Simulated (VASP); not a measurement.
EuGe₂ (space group P-3m1, No. 164). Coordinates: a cell listed in the Materials Project, as set up for an electronic-structure calculation.

```xyz
3
Lattice="4.3583 0.0000 0.0000 -2.1791 3.7744 0.0000 0.0000 0.0000 4.2906" Properties=species:S:1:pos:R:3 pbc="T T T"
Eu    0.0000    0.0000    0.0000
Ge    0.0000    2.5162    2.0778
Ge    2.1791    1.2581    2.2128
```

Bonds are taken as Ge–Ge below 2.8 Å; Eu is left out of the net, as the electropositive filling of the structure. The graph is simplified in the usual way: terminal and isolated atoms are pruned, two-connected atoms become edges.

What net does this leave?

The result is a uninodal 3-connected, two-periodic (layers) net: Ge is a 3-connected node. It is the hcb net, known from graphene. The layers lie parallel to (001).

| node | links | point symbol | coordination sequence |
| --- | --- | --- | --- |
| Ge | 3 | 6³ | 3 6 9 12 15 18 |

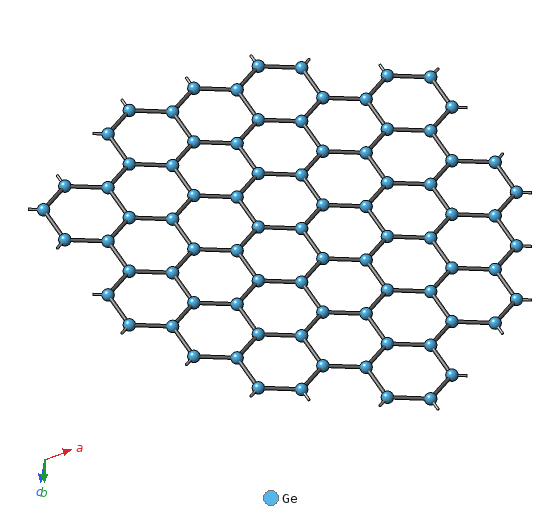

Nodes are coloured by topological kind. One layer is drawn. Short stubs are edges that leave the cut-out.

Run time: the PBE single point behind this (3 atoms in its input) needed 3.9 min of wall time on one MPI rank of Intel Xeon Platinum 8488C (Sapphire Rapids). Command: `mpirun -np 1 vasp_std > vasp.out`. The host was shared, so the time is rough.
